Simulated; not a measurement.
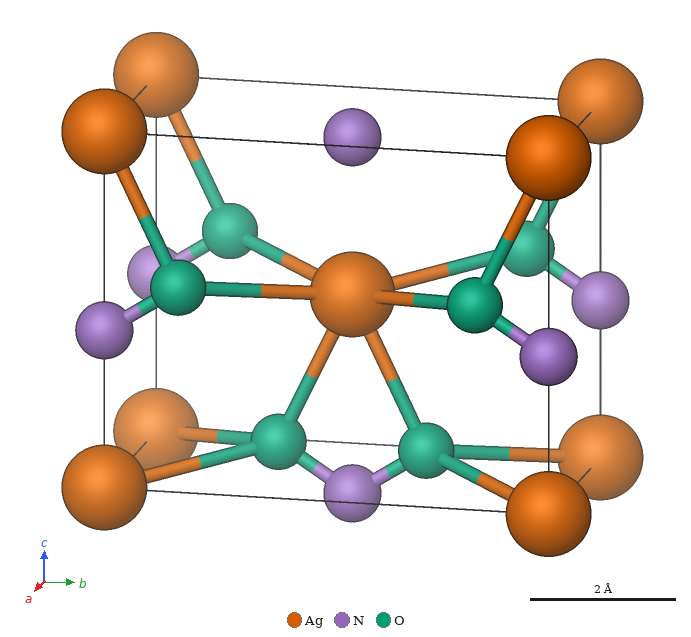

The figure gives a ball-and-stick picture of the atoms, viewed slightly off an axis. The parallelepiped is the conventional unit cell.

**Read off the composition.**

AgNO2. The cell holds 2 Ag, 2 N, 4 O, counting shared atoms by their share.

**What is the Bravais lattice?**

Body-centred orthorhombic.

**Which of the 230 space groups is it?**

Imm2 (No. 44), with Ag on 2a, N on 2a and O on 4d.

It goes back to a structure as deposited in the Crystallography Open Database. Earlier steps of the study may have refined or changed the cell and positions. It was the input of a calculation with the program.

At this level of theory the cell isn't at rest (compressed, at 6 GPa), so its distances can differ from those at equilibrium, the more so the softer the solid.

The run behind this (4 atoms in its input) took 1.9 min (wall time) on 2 threads (processor not recorded). The program was a development build.
